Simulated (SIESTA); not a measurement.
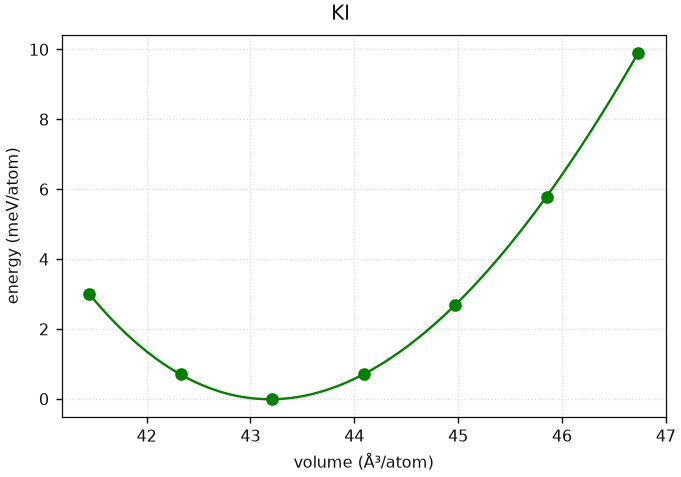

The picture above shows the energy against volume for KI, space group Fm-3m (No. 225).

Cell as given: a = 4.996 Å, b = 4.996 Å, c = 4.996 Å, α = 60.00°, β = 60.00°, γ = 60.00°; 2 atoms.

Method: DFT in numerical atomic orbitals with pseudopotentials, no spin polarisation; energies at scaled volumes of the given cell, shape and fractions fixed, counted from the fit's minimum, third-order Birch-Murnaghan fit (SIESTA 5.4.2). Level: PBEsol.

```json
{"setting": "k mesh", "value": "7×7×7"}
{"setting": "occupations", "value": "Fermi–Dirac"}
{"setting": "smearing width", "value": "0.05 eV"}
{"setting": "potentials", "value": "PseudoDojo 0.4 standard, converted to PSML, two zetas on semicore shells"}
{"setting": "program settings", "value": "basis DZP, mesh cutoff 800 Ry"}
```

This calculation gives: equilibrium volume 43.19 Å³/atom and bulk modulus 12.7 GPa.

Now I is replaced by F on all its sites, which gives KF in the same structure. The second calculation uses k mesh 9×9×9. Predict the effect.

The equilibrium volume falls from 43.19 to 18.39 Å³/atom (−57 %) and the bulk modulus rises from 12.7 to 38.9 GPa (+206 %).

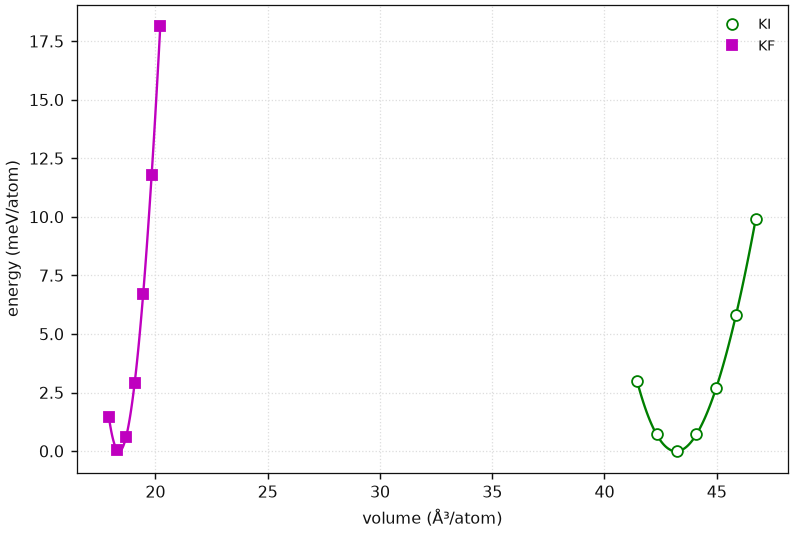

The two results together.

For both, limits of the calculation: mulliken charges mean little with such far-reaching orbitals.

V0 and the bulk modulus come from third-order Birch–Murnaghan fits.

Time and hardware: of two timed runs behind this (PBEsol equation of state; inputs of 2 atoms), the shorter took 3.2 min of wall time and the longer 3.6 min, on one thread of Arm Neoverse V1 or Intel Xeon 6975P-C (Granite Rapids). The hosts were shared, so the times are rough.
